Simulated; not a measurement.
System: BaSO4.

```
CELL_PARAMETERS angstrom
7.12856 0.00000 0.00000
0.00000 0.00000 -7.12856
0.00000 7.12856 0.00000
ATOMIC_POSITIONS crystal
Ba 0.00000 0.50000 0.00000
Ba 0.50000 0.50000 0.50000
Ba 0.50000 0.00000 0.00000
Ba 0.00000 0.00000 0.50000
S 0.50000 0.50000 0.00000
S 0.00000 0.50000 0.50000
S 0.00000 0.00000 0.00000
S 0.50000 0.00000 0.50000
O 0.88045 0.61955 0.38045
O 0.38045 0.61955 0.88045
O 0.38045 0.11955 0.38045
O 0.88045 0.11955 0.88045
O 0.88045 0.88045 0.11955
O 0.38045 0.88045 0.61955
O 0.38045 0.38045 0.11955
O 0.88045 0.38045 0.61955
O 0.61955 0.61955 0.11955
O 0.11955 0.61955 0.61955
O 0.11955 0.11955 0.11955
O 0.61955 0.11955 0.61955
O 0.61955 0.88045 0.38045
O 0.11955 0.88045 0.88045
O 0.11955 0.38045 0.38045
O 0.61955 0.38045 0.88045
```

Space group F-43m; a cell that goes back to a database of computed crystals (as listed there, or changed since), not necessarily the ambient phase.

Method: Kohn-Sham DFT of a periodic cell, LDA, built-in PAW.

> What will maps of the valence pseudo-density and electron localisation function show?

S–O (1.48 Å): ρ is about 2.3 e/Å³ halfway; the ELF peaks at about 0.85 between the atoms: a short, strongly polar bond.
Ba–O (2.97 Å): ρ at the midpoint is about 0.14 e/Å³; the ELF is about 0.10 at the midpoint (an ionic contact with no shared pair).

> Metal or insulator at this level of theory?

It is gapped, with a Kohn–Sham gap of 4.4 eV at the computed k-points, an upper bound to the gap of this method.

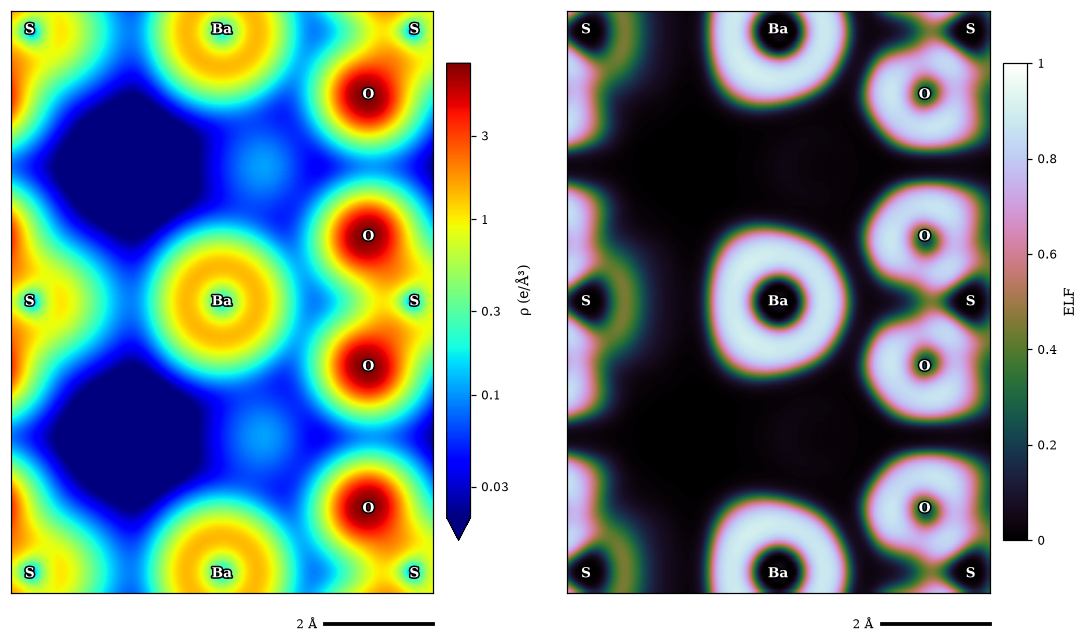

Computed valence pseudo-density and electron localisation function on the (101) plane of the conventional cell, in this order. 

Cost: the LDA cell relaxation behind this (6 atoms in its input) took 39 s of wall time on 2 threads of Arm Neoverse N1, with a peak memory of 0.35 GiB. The command was `dft run input.yaml --threads 2 --pin off --max-ram 5632MiB --backend cpu --events-out ev --progress --plain --runs-dir out`. The host was shared, and the program was a development build.
